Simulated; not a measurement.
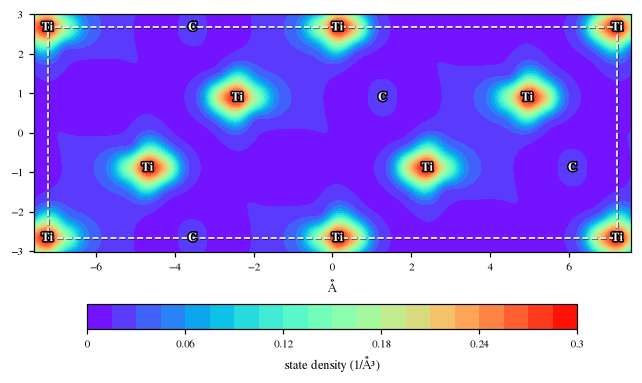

Ti2C. Density of the Kohn–Sham states from −0.25 to +0.25 eV about the Fermi level (the states at the Fermi level), scaled to one electron a cell: a map on the (110) plane of the conventional cell.

Space group R-3m. The cell comes from a database of computed structures, not from a measurement.

All numbers below come from an electronic-structure code, DFT PBE, scalar-relativistic, plane waves, PAW.

In a PAW calculation such maps are meaningful between the atoms, not at the nuclei.

```
Ti C
1.0
     3.08140    0.00000    0.00000
    -1.54070    2.66857    0.00000
     0.00000    0.00000   14.44131
Ti C
6 3
Cartesian
  0.0000 0.0000 3.5453
  1.5407 0.8895 8.3591
  0.0000 1.7791 13.1728
  1.5407 0.8895 1.2685
  0.0000 1.7791 6.0822
  0.0000 0.0000 10.8960
  0.0000 1.7791 2.4069
  0.0000 0.0000 7.2207
  1.5407 0.8895 12.0344
```

**What is the character of these states?**

Projected on a minimal set of atomic orbitals (Löwdin), they are Ti 3d (90 %).
In space (atomic cells sized by Bader volumes) the density divides as Ti about 90 % and C about 10 %.

Run times: of two timed runs behind this (inputs of 3 atoms), the shorter needed 3.7 s of wall time and the longer 22 s, on one thread of Intel Xeon 6975P-C (Granite Rapids). The hosts were shared, so the times are rough. The program was a development build.
